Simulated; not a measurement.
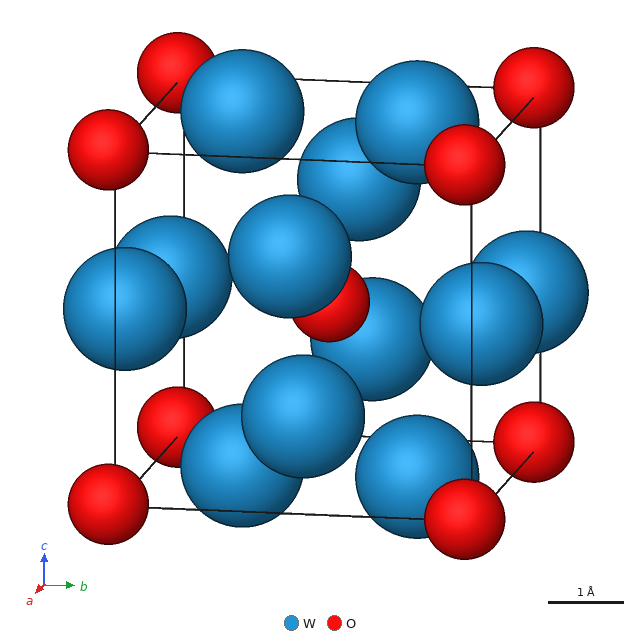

Structure drawing (spheres-only), viewed slightly off an axis. The simulation cell is drawn as a box.

Input for the calculation:
```yaml
crystal:
  lattice:
    - [4.8845028662, 0.0, 0.0]
    - [0.0, 4.8845028662, 0.0]
    - [0.0, 0.0, 4.8845028662]
  atoms:
    - { symbol: W, position: [0.5086649064, 0.752108176, 0.0077379936] }
    - { symbol: W, position: [0.0015431436, 0.4904367216, 0.7255146576] }
    - { symbol: W, position: [0.2557747626, 0.0102472788, 0.4836961146] }
    - { symbol: W, position: [0.495187012, 0.2586046665, 0.0153171029] }
    - { symbol: W, position: [-0.0254990389, 0.5223186172, 0.2695628882] }
    - { symbol: W, position: [0.7512526958, -0.0206962625, 0.501450221] }
    - { symbol: O, position: [0.5142415063, 0.5064772629, 0.4926165731] }
    - { symbol: O, position: [-0.0011649877, -0.0194964604, 0.004104449] }
basis:
  ecutwfc: 420
kpoints:
  mp_grid: { grid: [8, 8, 8] }
hamiltonian:
  xc: pbe
scf:
  occupations: { method: gaussian, width: 0.15 }
output:
  forces: true
  stress: true
  eigenvalues: true
```
Run as:
```sh
dft run input.yaml --threads 2 --pin off --max-ram 5120MiB --backend cpu --events-out ev --progress --plain --runs-dir out
```

Run with DFT PBE, scalar-relativistic, plane waves, PAW and these settings: a basis cut at 420 eV, k-mesh 8×8×8, Gaussian smearing of 0.15 eV, no spin polarisation.

Does it come out as a metal, or with a gap?

Answer. No gap: in this calculation bands cross the Fermi level.

How far is the cell from zero pressure?

Answer. The computed pressure is 3.8 GPa (compressed: it would expand). The stress isn't hydrostatic: its largest component is 5.8 GPa in size.

Source of the structure: a structure listed in the Materials Project. The cell was then strained or its atoms displaced on purpose. It went into a calculation with the program.

At this level of theory the cell isn't at rest (force components up to 4.5 eV/Å), so its distances can differ from those at equilibrium, the more so the softer the solid.

The PBE single point behind this (8 atoms in its input) took 79 s on 2 threads of AMD EPYC 7R43 (Zen 3), with a peak memory of 1.3 GiB. The host was shared, so the time is rough. The program was a development build.
